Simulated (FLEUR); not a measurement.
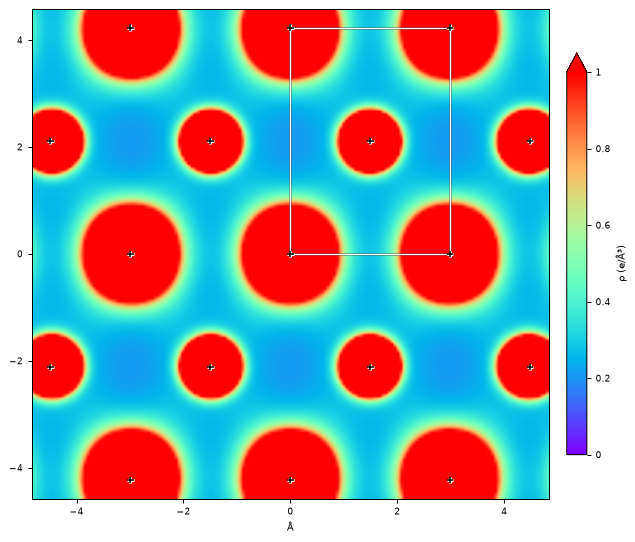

The total electron density on a plane through atoms (crosses mark nuclei in the plane).

The calculation used Kohn-Sham DFT of a periodic cell, PBE, all-electron (FLEUR).

Candidates:
A. Co, a = 2.49 Å, b = 2.49 Å, c = 4.06 Å, α = 90.00°, β = 90.00°, γ = 120.00°. Space group P-3m1; a cell that goes back to a database of computed crystals (as listed there, or changed since), not necessarily the ambient phase; not relaxed (largest force 0.5 eV/Å); spin-polarised.
B. AlRu, a = 2.99 Å, b = 2.99 Å, c = 2.99 Å, α = 90.00°, β = 90.00°, γ = 90.00°. Space group Pm-3m.

Which candidate gave the map?

Answer. Candidate B: AlRu on the (110) plane of the conventional cell, which holds Ru and Al. Al–Ru (2.59 Å): the density is about 0.36 e/Å³ at the midpoint, with its minimum of 0.28 e/Å³ about 0.9 Å from Al.

Wall time of the runs with 2 atoms in the input: PBE band structure, 50 s; PBE single point, 4.4 min. They ran on one thread of Arm Neoverse V2. This isn't a like-for-like benchmark. The hosts were shared with other jobs.
